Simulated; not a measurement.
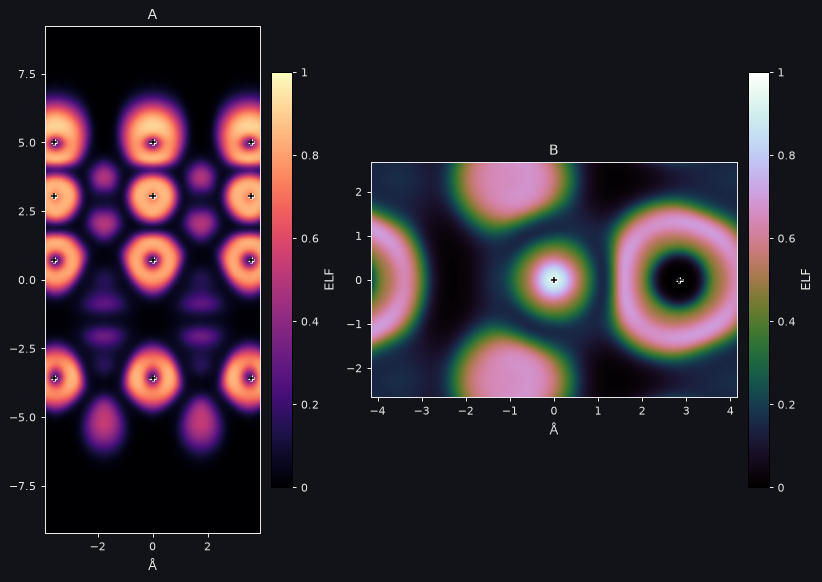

The electron localisation function of 2 systems, each on a plane through atoms (crosses mark nuclei in the plane).

Method: DFT r2SCAN, scalar-relativistic, plane waves, PAW.

System 1: Hf$_{3}$O$_{8}$ (slab), the (010) plane of the calculation cell, a cut from vacuum to vacuum. 

```cif
data_structure
_symmetry_space_group_name_H-M 'P 1'
_symmetry_Int_Tables_number 1
_cell_length_a 3.5768
_cell_length_b 3.5768
_cell_length_c 25.2215
_cell_angle_alpha 90.000
_cell_angle_beta 90.000
_cell_angle_gamma 120.000
_cell_volume 279.44
loop_
_atom_site_label
_atom_site_type_symbol
_atom_site_fract_x
_atom_site_fract_y
_atom_site_fract_z
_atom_site_occupancy
O1 O 0.66667 0.33333 0.30091 1
O2 O 0.00000 0.00000 0.35819 1
Hf1 Hf 0.66667 0.33333 0.37896 1
O3 O 0.33333 0.66667 0.41299 1
O4 O 0.66667 0.33333 0.47179 1
Hf2 Hf 0.33333 0.66667 0.50000 1
O5 O 0.00000 0.00000 0.52822 1
O6 O 0.33333 0.66667 0.58701 1
Hf3 Hf 0.00000 0.00000 0.62104 1
O7 O 0.66667 0.33333 0.64181 1
O8 O 0.00000 0.00000 0.69909 1
```

System 2: CdTe, the (11̄0) plane of the conventional cell. Space group P6₃mc; a cell that goes back to a database of computed crystals (as listed there, or changed since), not necessarily the ambient phase.

```
Cd Te
1.0
     4.63327    0.00000    0.00000
    -2.31663    4.01253    0.00000
     0.00000    0.00000    7.60243
Cd Te
2 2
Direct
  0.33333 0.66667 0.00036
  0.66667 0.33333 0.50036
  0.33333 0.66667 0.37464
  0.66667 0.33333 0.87464
```

Which map belongs to which system?

Answer. Panel A is system 1, Hf$_{3}$O$_{8}$: the plane holds O and Hf. Hf–O (1.97 Å): the ELF peaks at about 0.85 in the valence shell of O, 0.6 Å from its nucleus, and drops to about 0.25 between the two atoms: no shared electron pair shows on this line. Panel B is system 2, CdTe: the plane holds Cd and Te. Cd–Te (2.85 Å): the ELF is about 0.50 at the midpoint and 0.15 at its lowest between the atoms.

Wall time of the runs: r2SCAN single point (4 atoms), 58 s on one thread of AMD EPYC (Zen 3); r2SCAN relaxation (11 atoms), 15 min on one thread of Intel Xeon at 2.5 GHz (Skylake/Cascade Lake). Launch command: `dft run input.yaml --threads 1 --pin off --max-ram 2560MiB --backend cpu --events-out ev --progress --plain --runs-dir out`. The times give a sense of scale, and aren't a controlled comparison. The hosts were shared with other jobs. The program was a development build.
